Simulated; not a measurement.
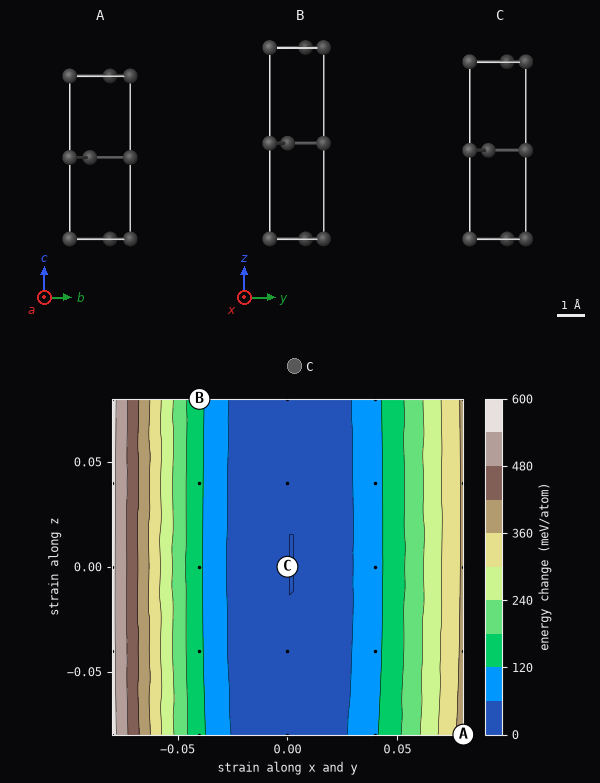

Energy scan for solid C (P6_3/mmc), in which the cell is strained equally along x and y and separately along z, with the atoms kept at their fractional coordinates. x, y and z are the Cartesian axes of the input. The map is interpolated between the computed points (dots). The lettered frames are marked on it. A ball-and-stick model of the cell of the calculation, repeated 1 × 1 × 1 with one cell outlined, seen along the a axis.

Level of theory: DFT PBE+D3(BJ), scalar-relativistic, plane waves, PAW. Set-up: plane-wave cutoff 420 eV; k-point mesh 24 × 24 × 8; occupations gaussian; smearing width 0.15 eV; no spin polarisation. Energies (free energies at the smearing named) are counted from the relaxed crystal.

### What does the map show?

In pairs of (strain along x and y; strain along z): the lowest computed point lies at (0.000, 0.000) (0 meV/atom), the highest at (−0.080, −0.080) (564 meV/atom).  Over the ranges scanned the energy rises more along the first axis, the in-plane strain. The pressure runs from −48.7 GPa at (0.080, −0.080) to 106.9 GPa at (−0.080, −0.080). The frames lie at A (0.080, −0.080): 382 meV/atom, B (−0.040, 0.080): 134 meV/atom, C (0.000, 0.000): 0 meV/atom.

Cost: 25 of the runs behind this (PBE+D3(BJ) single point; inputs of 4 atoms) needed 3.9 to 7.5 s of wall time each (median 5.1 s), on 2 threads of Intel Xeon Platinum 8175M (Skylake/Cascade Lake). Launch command: `dft run input.yaml --threads 2 --pin off --max-ram 5120MiB --backend cpu --events-out ev --progress --plain --runs-dir out`. The hosts were shared with other jobs. The program was a development build.
